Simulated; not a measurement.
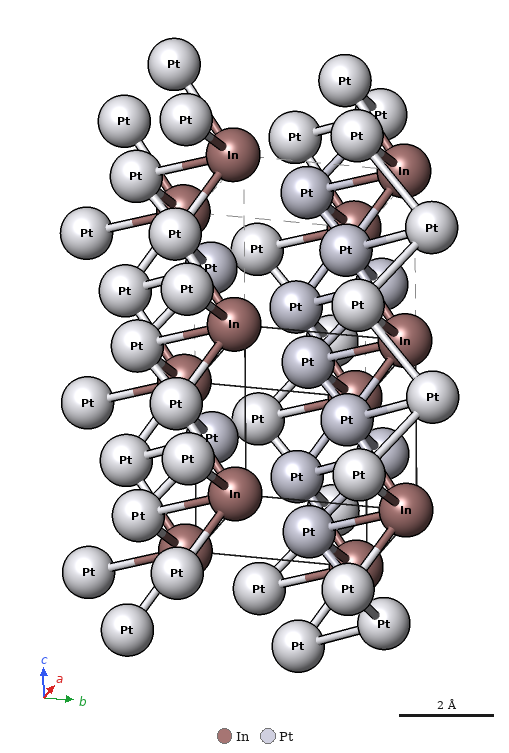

A ball-and-stick picture of a crystal structure, seen from a general direction. The solid frame is a single conventional unit cell within a 1×1×2 block. Bonded atoms from the next cells complete the picture, in fainter colours.

The formula is InPt$_{3}$. The structure has P2 (No. 3) symmetry and a primitive monoclinic lattice. Atoms per cell: 4 (1 In, 3 Pt). The bond counts per atom are In 4 and Pt 4. Not all metal-metal contacts are counted.

The model was built from a structure as deposited in the Crystallography Open Database. The cell was then strained or its atoms displaced on purpose. It was set up as input for a calculation with the program.

Time and hardware: the PBEsol single point behind this (4 atoms in its input) was stopped at its time limit after 2 min of wall time on one thread (processor not recorded). The program was a development build.
